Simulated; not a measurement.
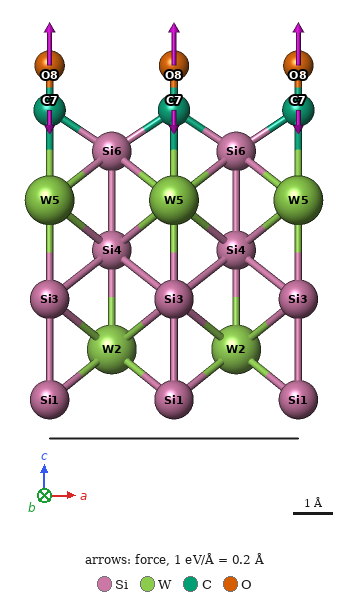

Starting geometry of a slab of composition Si4W2CO (cut from the I4/mmm phase) with the computed forces as purple arrows. The picture is a ball-and-stick view of the 2 × 2 repeat of the cell, outlined in the plane, without the vacuum, seen along the b axis.

Case: CO put at a bridge Si-Si site. The slab is the (0 0 1) face of Si2W with CO on it. 3 atoms are held fixed.

Theory: DFT PBEsol, scalar-relativistic, plane waves, PAW. Settings: plane-wave cutoff 420 eV; k-point mesh 9 × 9 × 1; occupations gaussian; smearing width 0.1 eV; no spin polarisation; dipole correction; atoms relaxed in a fixed cell; force threshold 0.03 eV/Å; at most 70 steps.

**What follows when this structure is relaxed?**

It isn't relaxed: the largest force vector, on O8, is 5.60 eV/Å. The final displacements have little in common with the starting forces (cosine between the two patterns 0.23). The atom that moves furthest is O8 (0.53 Å along the normal (+c)). Largest moves by element: O 0.53 Å, C 0.50 Å, Si 0.18 Å, W 0.01 Å. The cell doesn't change. Some distances before and after: W5–C7 2.816 → 3.254 Å, Si6–C7 1.920 → 2.117 Å, Si4–Si6 2.543 → 2.682 Å, W5–Si6 2.590 → 2.687 Å. Among the angles between lasting bonds that change: Si6–C7–Si6 113.0° → 98.3°, Si6–C7–O8 123.5° → 130.9°. The energy falls by 0.600 eV per cell of the calculation in 5 accepted moves (6 points after the start). Largest force component left free by the constraints: 5.6 eV/Å at the start, 0.0048 eV/Å at the end. 1 step only repeated the SCF at the same geometry. The run took 4.6 min on 1 thread of AMD EPYC 7R43 64-Core Processor (Zen 3), on a shared host, peak memory 0.6 GiB.

Limits of the set-up: the periodic images lie only 3.2 Å apart, so the values are limited by the cell's size.
